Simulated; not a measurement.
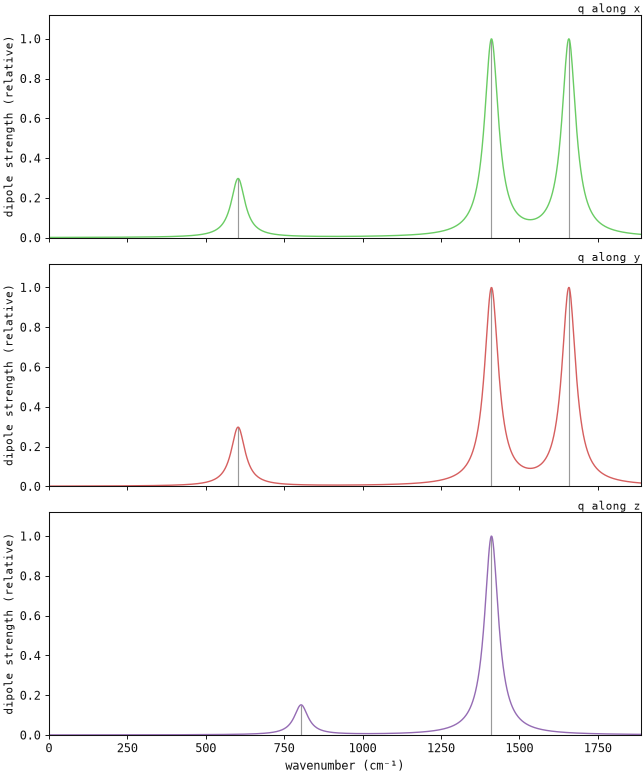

How it was computed, with an electronic-structure code: optical phonons of an insulator on the approach to the zone centre along x, y and z with the field of polar modes, imaginary frequencies are negative; plane waves with PAW datasets. Level: PBEsol, no spin polarisation.

```
    setting    value
wave cutoff   420 eV
     k mesh  12×12×4
occupations    fixed
   pressure   15 GPa
```

Starting cell:
```cif
data_structure
_symmetry_space_group_name_H-M 'P 1'
_symmetry_Int_Tables_number 1
_cell_length_a 2.4802
_cell_length_b 2.4802
_cell_length_c 5.4562
_cell_angle_alpha 90.000
_cell_angle_beta 90.000
_cell_angle_gamma 120.000
_cell_volume 29.07
loop_
_atom_site_label
_atom_site_type_symbol
_atom_site_fract_x
_atom_site_fract_y
_atom_site_fract_z
_atom_site_occupancy
B1 B 0.33333 0.66667 0.25000 1
B2 B 0.66667 0.33333 0.75000 1
N1 N 0.33333 0.66667 0.75000 1
N2 N 0.66667 0.33333 0.25000 1
```

Polar optical modes, transverse and longitudinal, for each direction of approach to the zone centre for BN, space group P6_3/mmc (No. 194). Lines are broadened by Lorentzians of 54 cm⁻¹ full width; each panel is scaled to its strongest line.

Along x the polar lines lie at 603.2, 1411.0, 1657.7 cm⁻¹; along y the polar lines lie at 603.2, 1411.0, 1657.7 cm⁻¹; along z the polar lines lie at 804.1, 1411.0 cm⁻¹ (lines above 2 % of the strongest).

Timing: the PBEsol phonon run behind this took 1.9 min of wall time on one thread of Arm Neoverse N1. Launch command: `dft run input.yaml --threads 1 --pin off --max-ram 1228MiB --backend cpu --events-out ev --progress --plain --runs-dir out`. The host was shared, so the time is rough. The program was a development build.
